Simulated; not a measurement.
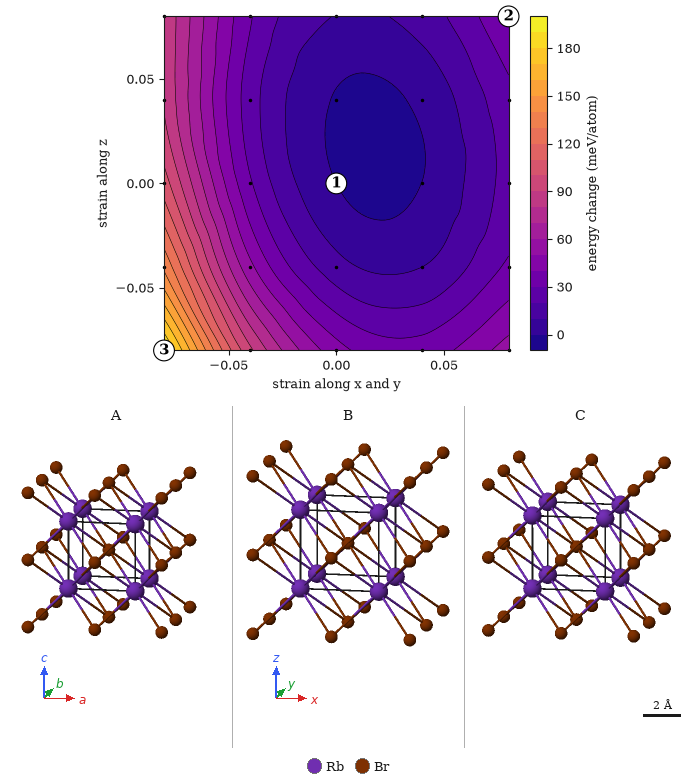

Energy scan for crystalline RbBr (Pm-3m), in which the cell is strained equally along x and y and separately along z, with the atoms kept at their fractional coordinates. x, y and z are the Cartesian axes of the input. The map is interpolated between the computed points (dots). The frames are shuffled; each belongs to one numbered point. Style: ball-and-stick. Shown: the cell of the calculation, slightly off an axis.

The calculation used DFT PBE, scalar-relativistic, plane waves, PAW. (plane-wave cutoff 420 eV; k-point mesh 6 × 6 × 6; occupations gaussian; smearing width 0.05 eV; no spin polarisation). Energies (free energies at the smearing named) are counted from the cell as listed in its source, which wasn't relaxed.

**Which frame belongs to which numbered point?**

Point 1 is frame C, at (0.000, 0.000) and 0.0 meV/atom; 2 is frame B, at (0.080, 0.080) and 39.4 meV/atom; 3 is frame A, at (−0.080, −0.080) and 192.0 meV/atom. In pairs of (strain along x and y; strain along z): the lowest computed point lies at (0.000, 0.040) (−0.8 meV/atom), the highest at (−0.080, −0.080) (192.0 meV/atom). The valley is tilted: raising the in-plane strain is made harder by raising the strain along z. Over the ranges scanned the energy rises more along the first axis, the in-plane strain. The pressure runs from −1.6 GPa at (0.080, 0.080) to 8.8 GPa at (−0.080, −0.080).

Run times: 25 of the runs behind this (PBE single point; inputs of 2 atoms) took 1.1 to 2.7 s of wall time each (median 2.3 s), on one thread (processor not recorded). Launch command: `dft run input.yaml --threads 1 --pin off --max-ram 1228MiB --backend cpu --events-out ev --progress --plain --runs-dir out`. The program was a development build.
